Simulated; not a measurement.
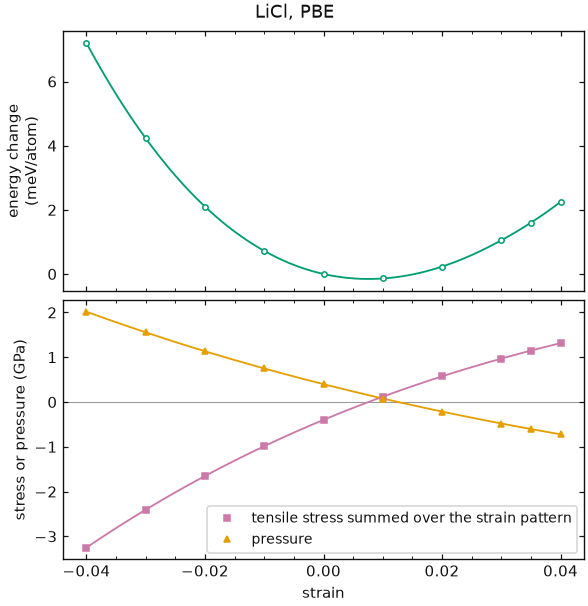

Plotted: energy change, tensile stress summed over the strain pattern and pressure against strain for LiCl, space group Fm-3m (No. 225).

Starting cell:
```yaml
crystal:
  lattice:
    - [0.00000, 2.56476, 2.56476]
    - [2.56476, 0.00000, 2.56476]
    - [2.56476, 2.56476, 0.00000]
  atoms:
    - { symbol: Li, position: [0.00000, 0.00000, 0.00000] }
    - { symbol: Cl, position: [0.50000, 0.50000, 0.50000] }
```

Computed with an electronic-structure code: homogeneous strain of a crystal along one Voigt pattern with engineering shear, fractional coordinates fixed, by plane-wave density functional theory with PAW datasets, free energies less that of the undisturbed cell, pressure positive in compression; scalar-relativistic. Level: PBE, no spin polarisation.

```csv
setting,value
wave cutoff,420 eV
k mesh,8×8×8
occupations,Gaussian
smearing width,0.05 eV
k shift,"(0, 0, 0) (mesh steps)"
start,as given
strain pattern,"(1, 0, 0, 0, 0, 0) (xx yy zz yz xz xy with engineering shear)"
```

### At which strain is the energy change least?

The lowest computed point is at strain 0.010 (−0.14 meV/atom).

### How does the tensile stress summed over the strain pattern vary with strain?

It rises from −3.251 GPa at strain −0.040 to 1.314 GPa at 0.040, and changes sign near 0.008.

### How does the pressure vary with strain?

It falls from 2.016 GPa at strain −0.040 to −0.722 GPa at 0.040, and changes sign near 0.013.

Limits of the calculation: reference crystal is not relaxed.

Cost: 10 of the runs behind this (PBE single point; inputs of 2 atoms) took 0.94 to 2.4 s of wall time each (median 1.8 s), on one thread of Arm Neoverse V2 (where recorded). Launch command of the longest: `dft run input.yaml --threads 1 --pin off --max-ram 1228MiB --backend cpu --events-out ev --progress --plain --runs-dir out`. Some hosts were shared with other jobs. The program was a development build.
